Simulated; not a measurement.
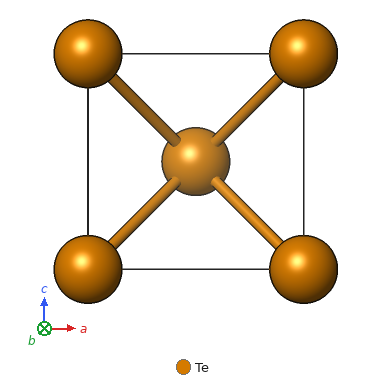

The crystal in a ball-and-stick representation, seen along the b axis. Lines trace the edges of the conventional unit cell.

Unit-cell dimensions: a = 3.606 Å, b = 3.606 Å, c = 3.606 Å, α = 90.00°, β = 90.00°, γ = 90.00°.

The composition is Te.

Q: Lattice type?

A: Body-centred cubic.

Q: Which atoms are bonded to Te?

A: Eight Te in a cubic arrangement at about 3.1 Å.

Q: How do the bonded atoms link up through the crystal?

A: The bonds build a three-dimensional framework.

The structure comes from a structure listed in the Materials Project, with elements exchanged, so it need not be a known form of the compound. The cell was then strained or its atoms displaced on purpose. A calculation with the program used it as input.

At this level of theory the cell isn't at rest (compressed, at 13 GPa), so its distances can differ from those at equilibrium, the more so the softer the solid.

The PBEsol single point behind this took 6.6 s of wall time on one thread (processor not recorded). Launch command: `dft run input.yaml --threads 1 --pin off --max-ram 1331MiB --backend cpu --events-out ev --progress --plain --runs-dir out`. The program was a development build.
